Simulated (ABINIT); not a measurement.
## Phonon bands calculation of HgTe (part 2 of 4)

HgTe (2 atoms in the cell); Kohn-Sham DFT of a periodic cell, PBE, PseudoDojo NC SR PBE v0.4.1 standard, no spin polarisation (ABINIT 10.8.3); cutoff 952.4 eV, 4×4×4 k-mesh, fermi-dirac of 0.05 eV. The structure derives from an entry of the Crystallography Open Database.

Geometry of the input (Å; fractional positions):
```
0.0000  3.2145  3.2145
3.2145  0.0000  3.2145
3.2145  3.2145  0.0000
Hg 0.0000  0.0000  0.0000
Te 0.7500  0.7500  0.7500
```

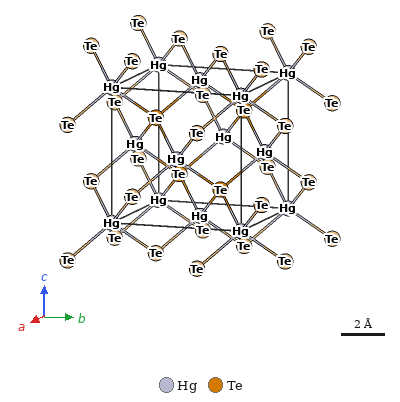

Fig. 1: The structure (ball-and-stick view of the cell 4 times as large as that of the calculation, set on its symmetry axes, seen slightly off an axis; neighbours outside the cell are drawn fainter). An atom can appear more than once, as a periodic image.

### The program's output, continued
```
 cartesian forces (eV/Angstrom) at end:
    1     -0.00000000000000    -0.00000000000000     0.00000000000000
    2      0.00000000000000     0.00000000000000    -0.00000000000000
 frms,max,avg= 1.0919530E-27 1.7139855E-27   0.000E+00  0.000E+00  0.000E+00 e/A
 length scales=  8.590675119071  8.590675119071  8.590675119071 bohr
              =  4.545989496200  4.545989496200  4.545989496200 angstroms
 Fermi (or HOMO) energy (hartree) =   0.19581   Average Vxc (hartree)=  -0.34391
 Eigenvalues (hartree) for nkpt=  10  k points:
 kpt#   1, nband= 26, wtk=  0.09375, kpt= -0.1250 -0.2500  0.0000 (reduced coord)
  -4.04627   -2.14749   -2.14748   -2.14748   -1.16732   -1.16731   -1.16731   -1.16702
  -1.16701   -0.24893   -0.08521   -0.08352   -0.08255   -0.06767   -0.06619    0.07359
   0.15305    0.15328    0.24531    0.31806    0.38118    0.38467    0.46084    0.51304
   0.53322    0.57307
      occupation numbers for kpt#   1
   2.00000    2.00000    2.00000    2.00000    2.00000    2.00000    2.00000    2.00000
   2.00000    2.00000    2.00000    2.00000    2.00000    2.00000    2.00000    2.00000
   2.00000    2.00000    0.00000    0.00000    0.00000    0.00000    0.00000    0.00000
   0.00000    0.00000
 prteigrs : prtvol=0 or 1, do not print more k-points.

--- !EnergyTerms
iteration_state     : {dtset: 1, }
comment             : Components of total free energy in Hartree
kinetic             :  1.04636643538435E+02
hartree             :  8.17373986243417E+01
xc                  : -5.22602500262995E+01
Ewald energy        : -1.44904694394332E+02
psp_core            :  5.39646723700777E+00
local_psp           : -2.42768622317798E+02
non_local_psp       : -2.33244378439636E+01
internal            : -2.71487495182608E+02
'-kT*entropy'       : -6.04402542809022E-07
total_energy        : -2.71487495787011E+02
total_energy_eV     : -7.38755110881449E+03
band_energy         : -3.33334176312964E+01
...

 Cartesian components of stress tensor (hartree/bohr^3)
  sigma(1 1)= -1.52436198E-04  sigma(3 2)=  0.00000000E+00
  sigma(2 2)= -1.52436198E-04  sigma(3 1)=  0.00000000E+00
  sigma(3 3)= -1.52436198E-04  sigma(2 1)=  0.00000000E+00

-Cartesian components of stress tensor (GPa)         [Pressure=  4.4848E+00 GPa]
- sigma(1 1)= -4.48482779E+00  sigma(3 2)=  0.00000000E+00
- sigma(2 2)= -4.48482779E+00  sigma(3 1)=  0.00000000E+00
- sigma(3 3)= -4.48482779E+00  sigma(2 1)=  0.00000000E+00

================================================================================
== DATASET  2 ==================================================================

--- !DatasetInfo
iteration_state: {dtset: 2, }
dimensions: {natom: 2, nkpt: 128, mband: 26, nsppol: 1, nspinor: 1, nspden: 1, mpw: 4456, }
cutoff_energies: {ecut:  35.0, pawecutdg:  -1.0, }
electrons: {nelect:   3.60000000E+01, charge:   0.00000000E+00, occopt:   3.00000000E+00, tsmear:   1.83747000E-03, }
meta: {optdriver: 1, rfphon: 1, }
...

 mkfilename : getwfk/=0, take file _WFK from output of DATASET   1.

 Exchange-correlation functional for the present dataset will be:
  GGA: Perdew-Burke-Ernzerhof functional - ixc=11
  J.P.Perdew, K.Burke, M.Ernzerhof, PRL 77, 3865 (1996)

 Real(R)+Recip(G) space primitive vectors, cartesian coordinates (Bohr,Bohr^-1):
 R(1)=  0.0000000  6.0745246  6.0745246  G(1)= -0.0823110  0.0823110  0.0823110
 R(2)=  6.0745246  0.0000000  6.0745246  G(2)=  0.0823110 -0.0823110  0.0823110
 R(3)=  6.0745246  6.0745246  0.0000000  G(3)=  0.0823110  0.0823110 -0.0823110
 Unit cell volume ucvol=  4.4829809E+02 bohr^3
 Angles (23,13,12)=  6.00000000E+01  6.00000000E+01  6.00000000E+01 degrees
 setup1 : take into account q-point for computing boxcut.

 getcut: wavevector=  0.0000  0.0000  0.0000  ngfft=  48  48  48
         ecut(hartree)=     35.000   => boxcut(ratio)=   2.09804
--------------------------------------------------------------------------------

 ==>  initialize data related to q vector <==

 The list of irreducible perturbations for this q vector is:
    1)    idir= 1    ipert=   1
    2)    idir= 1    ipert=   2

================================================================================

 The perturbation idir=   2  ipert=   1 is
 symmetric of a previously calculated perturbation.
 So, its SCF calculation is not needed.

 The perturbation idir=   3  ipert=   1 is
 symmetric of a previously calculated perturbation.
 So, its SCF calculation is not needed.

 The perturbation idir=   2  ipert=   2 is
 symmetric of a previously calculated perturbation.
 So, its SCF calculation is not needed.

 The perturbation idir=   3  ipert=   2 is
 symmetric of a previously calculated perturbation.
 So, its SCF calculation is not needed.

--------------------------------------------------------------------------------
 Perturbation wavevector (in red.coord.)   0.000000  0.000000  0.000000
 Perturbation : displacement of atom   1   along direction   1
 Found     2 symmetries that leave the perturbation invariant.
 symkpt : the number of k-points, thanks to the symmetries,
 is reduced to    72 .

--------------------------------------------------------------------------------

--------------------------------------------------------------------------------

 dfpt_looppert : total number of electrons, from k and k+q
  fully or partially occupied states are    3.600000E+01 and    3.600000E+01.
 Initialisation of the first-order wave-functions :
  ireadwf=   0

--- !BeginCycle
iteration_state: {dtset: 2, }
solver: {iscf: 7, nstep: 80, nline: 4, wfoptalg: 0, }
tolerances: {tolvrs: 1.00E-09, }
...

     iter   2DEtotal(Ha)        deltaE(Ha) residm    vres2
-ETOT  1   5.9774700185262     -1.115E+04 1.576E+01 1.653E+03
 ETOT  2   3.3097343926584     -2.668E+00 2.511E-02 7.651E+01
 ETOT  3   3.2929500463106     -1.678E-02 2.685E-04 5.561E+00
 ETOT  4   3.2910552941175     -1.895E-03 3.609E-05 7.161E-01
 ETOT  5   3.2908989801326     -1.563E-04 9.290E-07 3.866E-02
 ETOT  6   3.2908948379172     -4.142E-06 2.117E-07 2.898E-03
 ETOT  7   3.2908945133076     -3.246E-07 1.135E-08 3.198E-04
 ETOT  8   3.2908944768787     -3.643E-08 1.930E-09 2.421E-05
 ETOT  9   3.2908944729243     -3.954E-09 7.073E-11 6.063E-07
 ETOT 10   3.2908944727351     -1.892E-10 7.355E-12 3.602E-08
 ETOT 11   3.2908944727096     -2.547E-11 3.260E-13 1.003E-08
 ETOT 12   3.2908944726478     -6.185E-11 3.650E-14 2.475E-10

 At SCF step   12       vres2   =  2.48E-10 < tolvrs=  1.00E-09 =>converged.
================================================================================

 ----iterations are completed or convergence reached----

 Mean square residual over all n,k,spin=   46.460E-17; max=  36.504E-15

 2DEtotal=    0.3290894473E+01 Ha. Also 2DEtotal=    0.895498005900E+02 eV
    (2DErelax=   -1.1153141505E+04 Ha. 2DEnonrelax=    1.1156432399E+04 Ha)
    (  non-var. 2DEtotal :    3.2908957727E+00 Ha)

--------------------------------------------------------------------------------
 Perturbation wavevector (in red.coord.)   0.000000  0.000000  0.000000
 Perturbation : displacement of atom   2   along direction   1
 Found     2 symmetries that leave the perturbation invariant.
 symkpt : the number of k-points, thanks to the symmetries,
 is reduced to    72 .

--------------------------------------------------------------------------------

--------------------------------------------------------------------------------

 dfpt_looppert : total number of electrons, from k and k+q
  fully or partially occupied states are    3.600000E+01 and    3.600000E+01.
 Initialisation of the first-order wave-functions :
  ireadwf=   0

--- !BeginCycle
iteration_state: {dtset: 2, }
solver: {iscf: 7, nstep: 80, nline: 4, wfoptalg: 0, }
tolerances: {tolvrs: 1.00E-09, }
...

     iter   2DEtotal(Ha)        deltaE(Ha) residm    vres2
-ETOT  1   9.5192090741004     -3.700E+04 4.163E+01 1.042E+03
 ETOT  2   3.4216600478287     -6.098E+00 1.189E-01 4.057E+02
 ETOT  3   3.2934972353216     -1.282E-01 1.156E-03 6.760E+00
 ETOT  4   3.2899794467414     -3.518E-03 2.434E-05 5.044E-01
 ETOT  5   3.2898201989776     -1.592E-04 9.534E-07 7.329E-03
 ETOT  6   3.2898195240671     -6.749E-07 5.817E-08 1.248E-03
 ETOT  7   3.2898192680698     -2.560E-07 2.758E-09 5.153E-05
 ETOT  8   3.2898192604373     -7.632E-09 3.185E-10 6.304E-06
 ETOT  9   3.2898192599353     -5.020E-10 1.960E-11 2.527E-07
 ETOT 10   3.2898192599789      4.366E-11 1.375E-12 6.304E-08
 ETOT 11   3.2898192598770     -1.019E-10 9.058E-14 9.479E-10

 At SCF step   11       vres2   =  9.48E-10 < tolvrs=  1.00E-09 =>converged.
================================================================================

 ----iterations are completed or convergence reached----

 Mean square residual over all n,k,spin=   28.202E-16; max=  90.578E-15

 2DEtotal=    0.3289819260E+01 Ha. Also 2DEtotal=    0.895205425600E+02 eV
    (2DErelax=   -3.7004711709E+04 Ha. 2DEnonrelax=    3.7008001528E+04 Ha)
    (  non-var. 2DEtotal :    3.2898190416E+00 Ha)

================================================================================

 ---- first-order wavefunction calculations are completed ----

 ==> Compute Derivative Database <==

  Dynamical matrix, in cartesian coordinates,
   if specified in the inputs, asr has been imposed
     j1       j2             matrix element
  dir pert dir pert     real part    imaginary part

   1    1   1    1         0.0445896873        -0.0000000000
   1    1   1    2        -0.0445896873         0.0000000000

   2    1   2    1         0.0445896873        -0.0000000000
   2    1   2    2        -0.0445896873         0.0000000000

   3    1   3    1         0.0445896873        -0.0000000000
   3    1   3    2        -0.0445896873         0.0000000000

   1    2   1    1        -0.0445895105        -0.0000000000
   1    2   1    2         0.0445895105         0.0000000000

   2    2   2    1        -0.0445895105        -0.0000000000
   2    2   2    2         0.0445895105         0.0000000000

   3    2   3    1        -0.0445895105        -0.0000000000
   3    2   3    2         0.0445895105         0.0000000000

  Phonon wavevector (reduced coordinates) :  0.00000  0.00000  0.00000
 Phonon energies in Hartree :
   0.000000E+00  0.000000E+00  0.000000E+00  5.600404E-04  5.600404E-04
   5.600404E-04
 Phonon frequencies in cm-1    :
   0.000000E+00  0.000000E+00  0.000000E+00  1.229147E+02  1.229147E+02
   1.229147E+02

================================================================================
== DATASET  3 ==================================================================

--- !DatasetInfo
iteration_state: {dtset: 3, }
dimensions: {natom: 2, nkpt: 256, mband: 26, nsppol: 1, nspinor: 1, nspden: 1, mpw: 4456, }
cutoff_energies: {ecut:  35.0, pawecutdg:  -1.0, }
electrons: {nelect:   3.60000000E+01, charge:   0.00000000E+00, occopt:   3.00000000E+00, tsmear:   1.83747000E-03, }
meta: {optdriver: 1, rfphon: 1, }
...

 mkfilename : getwfk/=0, take file _WFK from output of DATASET   1.

 Exchange-correlation functional for the present dataset will be:
  GGA: Perdew-Burke-Ernzerhof functional - ixc=11
  J.P.Perdew, K.Burke, M.Ernzerhof, PRL 77, 3865 (1996)

 Real(R)+Recip(G) space primitive vectors, cartesian coordinates (Bohr,Bohr^-1):
 R(1)=  0.0000000  6.0745246  6.0745246  G(1)= -0.0823110  0.0823110  0.0823110
 R(2)=  6.0745246  0.0000000  6.0745246  G(2)=  0.0823110 -0.0823110  0.0823110
 R(3)=  6.0745246  6.0745246  0.0000000  G(3)=  0.0823110  0.0823110 -0.0823110
 Unit cell volume ucvol=  4.4829809E+02 bohr^3
 Angles (23,13,12)=  6.00000000E+01  6.00000000E+01  6.00000000E+01 degrees
 setup1 : take into account q-point for computing boxcut.

 getcut: wavevector=  0.5000  0.0000  0.0000  ngfft=  48  48  48
         ecut(hartree)=     35.000   => boxcut(ratio)=   2.05457
--------------------------------------------------------------------------------

 ==>  initialize data related to q vector <==

 The list of irreducible perturbations for this q vector is:
    1)    idir= 1    ipert=   1
    2)    idir= 2    ipert=   1
    3)    idir= 1    ipert=   2
    4)    idir= 2    ipert=   2

================================================================================

 The perturbation idir=   3  ipert=   1 is
 symmetric of a previously calculated perturbation.
 So, its SCF calculation is not needed.

 The perturbation idir=   3  ipert=   2 is
 symmetric of a previously calculated perturbation.
 So, its SCF calculation is not needed.

--------------------------------------------------------------------------------
 Perturbation wavevector (in red.coord.)   0.500000  0.000000  0.000000
 Perturbation : displacement of atom   1   along direction   1
 Found     2 symmetries that leave the perturbation invariant.
 symkpt : the number of k-points, thanks to the symmetries,
 is reduced to   144 .

--------------------------------------------------------------------------------

--------------------------------------------------------------------------------

 dfpt_looppert : total number of electrons, from k and k+q
  fully or partially occupied states are    3.600000E+01 and    3.600000E+01.
 Initialisation of the first-order wave-functions :
  ireadwf=   0

--- !BeginCycle
iteration_state: {dtset: 3, }
solver: {iscf: 7, nstep: 80, nline: 4, wfoptalg: 0, }
tolerances: {tolvrs: 1.00E-09, }
...

     iter   2DEtotal(Ha)        deltaE(Ha) residm    vres2
-ETOT  1   8.9187013391372     -1.166E+04 1.580E+01 3.655E+04
 ETOT  2   4.5471095084456     -4.372E+00 1.266E-01 3.578E+03
 ETOT  3   4.4153046722192     -1.318E-01 2.975E-03 9.993E+02
 ETOT  4   4.3794619944426     -3.584E-02 1.230E-03 1.627E+02
 ETOT  5   4.3725060300774     -6.956E-03 4.721E-04 7.685E+00
 ETOT  6   4.3721554990486     -3.505E-04 5.104E-05 5.412E-01
 ETOT  7   4.3721294991308     -2.600E-05 8.695E-06 4.701E-02
 ETOT  8   4.3721266794225     -2.820E-06 5.926E-07 2.185E-03
 ETOT  9   4.3721262671304     -4.123E-07 1.061E-07 7.402E-04
 ETOT 10   4.3721262074530     -5.968E-08 5.856E-09 6.778E-05
 ETOT 11   4.3721261991893     -8.264E-09 1.351E-09 5.247E-06
 ETOT 12   4.3721261988455     -3.438E-10 8.047E-11 8.458E-07
 ETOT 13   4.3721261992639      4.184E-10 1.817E-11 1.771E-07
 ETOT 14   4.3721261992748      1.091E-11 1.002E-12 2.612E-08
 ETOT 15   4.3721261989510     -3.238E-10 2.253E-13 2.163E-09
 ETOT 16   4.3721261986109     -3.402E-10 1.084E-14 5.830E-10

 At SCF step   16       vres2   =  5.83E-10 < tolvrs=  1.00E-09 =>converged.
================================================================================

 ----iterations are completed or convergence reached----

 Mean square residual over all n,k,spin=   74.589E-18; max=  10.837E-15

 2DEtotal=    0.4372126199E+01 Ha. Also 2DEtotal=    0.118971614707E+03 eV
    (2DErelax=   -1.1665939989E+04 Ha. 2DEnonrelax=    1.1670312115E+04 Ha)
    (  non-var. 2DEtotal :    4.3721218811E+00 Ha)

--------------------------------------------------------------------------------
 Perturbation wavevector (in red.coord.)   0.500000  0.000000  0.000000
 Perturbation : displacement of atom   1   along direction   2
 The set of symmetries contains only one element for this perturbation.
 symkpt : not enough symmetry to change the number of k points.

--------------------------------------------------------------------------------

--------------------------------------------------------------------------------

 dfpt_looppert : total number of electrons, from k and k+q
  fully or partially occupied states are    3.600000E+01 and    3.600000E+01.
 Initialisation of the first-order wave-functions :
  ireadwf=   0

--- !BeginCycle
iteration_state: {dtset: 3, }
solver: {iscf: 7, nstep: 80, nline: 4, wfoptalg: 0, }
tolerances: {tolvrs: 1.00E-09, }
...

     iter   2DEtotal(Ha)        deltaE(Ha) residm    vres2
-ETOT  1   6.0376350332790     -1.119E+04 1.575E+01 1.683E+03
 ETOT  2   3.3130595394268     -2.725E+00 1.112E-01 7.548E+01
 ETOT  3   3.2962281905111     -1.683E-02 9.322E-04 5.458E+00
 ETOT  4   3.2942801952977     -1.948E-03 1.489E-04 8.867E-01
 ETOT  5   3.2941164540152     -1.637E-04 7.021E-06 6.673E-02
 ETOT  6   3.2941106400121     -5.814E-06 7.623E-07 4.362E-03
 ETOT  7   3.2941101488523     -4.912E-07 5.339E-08 2.959E-04
 ETOT  8   3.2941101134038     -3.545E-08 1.168E-08 4.068E-05
 ETOT  9   3.2941101075139     -5.892E-09 7.551E-10 2.720E-06
 ETOT 10   3.2941101065353     -9.786E-10 1.542E-10 5.724E-07
 ETOT 11   3.2941101067281      1.928E-10 1.067E-11 1.487E-08
 ETOT 12   3.2941101064262     -3.001E-10 1.945E-12 5.241E-10

 At SCF step   12       vres2   =  5.24E-10 < tolvrs=  1.00E-09 =>converged.
================================================================================

 ----iterations are completed or convergence reached----

 Mean square residual over all n,k,spin=   40.625E-16; max=  19.453E-13
```

Cost: the ABINIT run behind this needed 34 min on 4 MPI ranks of Intel Xeon Platinum 8488C (Sapphire Rapids). The host was shared with other jobs.
